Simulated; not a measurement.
Consider NbW₇Se₁₆ (cell with a defect).

Input file:

```
crystal:
  lattice:
    - [3.2790405446, -5.6794648234, 0.0]
    - [-6.5580810892, 0.0, 0.0]
    - [0.0, 0.0, -12.7928264175]
  atoms:
    - { symbol: Nb, position: [0.3332606654, 0.165019177, 0.7497201202], spin: 0.143 }
    - { symbol: W, position: [0.8333333333, 0.1666666667, 0.7499839625] }
    - { symbol: W, position: [0.3333333333, 0.6666666667, 0.7499839625] }
    - { symbol: W, position: [0.8333333333, 0.6666666667, 0.7499839625] }
    - { symbol: W, position: [0.1666666667, 0.3333333333, 0.2500160375] }
    - { symbol: W, position: [0.6666666667, 0.3333333333, 0.2500160375] }
    - { symbol: W, position: [0.1666666667, 0.8333333333, 0.2500160375] }
    - { symbol: W, position: [0.6666666667, 0.8333333333, 0.2500160375] }
    - { symbol: Se, position: [0.1658152138, 0.3351419278, 0.6166406289], spin: 0.143 }
    - { symbol: Se, position: [0.6655532649, 0.3412504612, 0.6189410508], spin: 0.143 }
    - { symbol: Se, position: [0.1597208162, 0.8391568733, 0.6129145292], spin: 0.143 }
    - { symbol: Se, position: [0.6666666667, 0.8333333333, 0.618324086] }
    - { symbol: Se, position: [0.3333333333, 0.1666666667, 0.1183565937] }
    - { symbol: Se, position: [0.8333333333, 0.1666666667, 0.1183565937] }
    - { symbol: Se, position: [0.3333333333, 0.6666666667, 0.1183565937] }
    - { symbol: Se, position: [0.8333333333, 0.6666666667, 0.1183565937] }
    - { symbol: Se, position: [0.1636160718, 0.3346838936, 0.8945355323], spin: 0.143 }
    - { symbol: Se, position: [0.6576650023, 0.3224218632, 0.88100158], spin: 0.143 }
    - { symbol: Se, position: [0.1734046238, 0.8330625574, 0.8857334911], spin: 0.143 }
    - { symbol: Se, position: [0.6666666667, 0.8333333333, 0.8816434063] }
    - { symbol: Se, position: [0.3333333333, 0.1666666667, 0.381675914] }
    - { symbol: Se, position: [0.8333333333, 0.1666666667, 0.381675914] }
    - { symbol: Se, position: [0.3333333333, 0.6666666667, 0.381675914] }
    - { symbol: Se, position: [0.8333333333, 0.6666666667, 0.381675914] }
  host:
    lattice:
      - [3.2790405446, 0.0, 0.0]
      - [-1.6395202723, 2.8397324117, 0.0]
      - [0.0, 0.0, 12.7928264175]
    atoms:
      - { symbol: W, position: [0.6666666667, 0.3333333333, 0.2500160375] }
      - { symbol: W, position: [0.3333333333, 0.6666666667, 0.7499839625] }
      - { symbol: Se, position: [0.3333333333, 0.6666666667, 0.381675914] }
      - { symbol: Se, position: [0.6666666667, 0.3333333333, 0.8816434063] }
      - { symbol: Se, position: [0.3333333333, 0.6666666667, 0.1183565937] }
      - { symbol: Se, position: [0.6666666667, 0.3333333333, 0.618324086] }
basis:
  ecutwfc: 420
  xc_grid: 2
kpoints:
  mp_grid: { grid: [3, 3, 2], shift: [0.0, 0.0, 0.5] }
hamiltonian:
  xc: pbe
  dispersion: d3bj
scf:
  occupations: { method: gaussian, width: 0.01 }
output:
  forces: true
  stress: false
  eigenvalues: true
  populations: true
  charged_corrections:
    defect_position: [0.33333333, 0.16666667, 0.74998396]
    epsilon: [[15.759, 0.0, 0.0], [0.0, 15.759, 0.0], [0.0, 0.0, 8.2223]]
  write_density: true
  write_potential: true
  elf: true
  volumetric_format: npy
magnetization:
  spin_polarized: true
relax:
  adjacent_minimum: "off"
  f_tol: 0.025
  max_steps: 45
```

Run with:

```sh
dft run input.yaml --threads 4 --pin off --max-ram 10240MiB --backend cpu --events-out ev --progress --plain --runs-dir out
```

The fields are those of the run's last geometry, not of the input's.

Spin-polarised.

Computed with DFT PBE+D3(BJ), scalar-relativistic, plane waves, PAW.

What will maps of the valence pseudo-density and electron localisation function show?

W–Se (2.53 Å): the density is about 0.55 e/Å³ at the midpoint; the ELF is about 0.55 at the midpoint.
Nb–Se (2.56 Å): ρ at the midpoint is about 0.49 e/Å³; the ELF is about 0.45 at the midpoint.

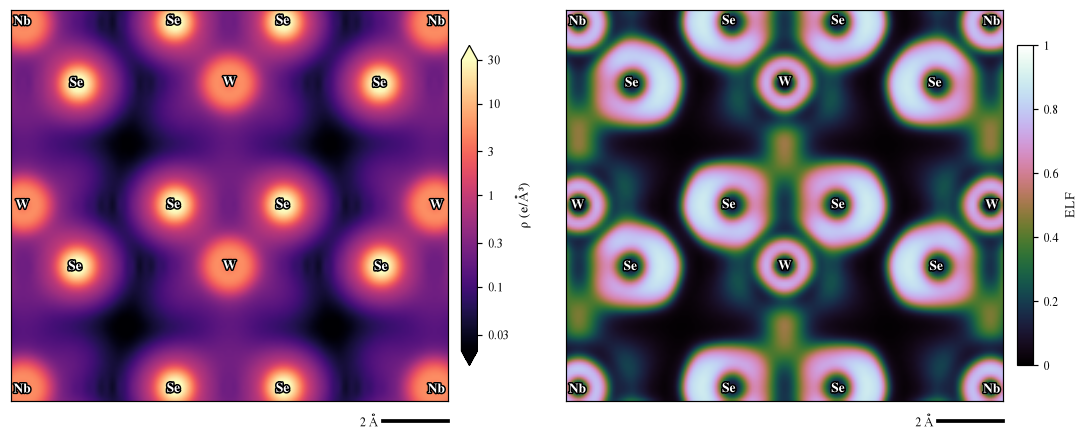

Computed valence pseudo-density and electron localisation function on the (110) plane of the calculation cell, in this order. 

Core electrons are frozen (PAW), and the valence fields are smoothed inside the atomic spheres.

Run time: the PBE+D3(BJ) relaxation behind this (24 atoms in its input) took 20 min (wall time) on 4 threads of Arm Neoverse V2, with a peak memory of 3.1 GiB. The machine was shared with other jobs. The program was a development build.
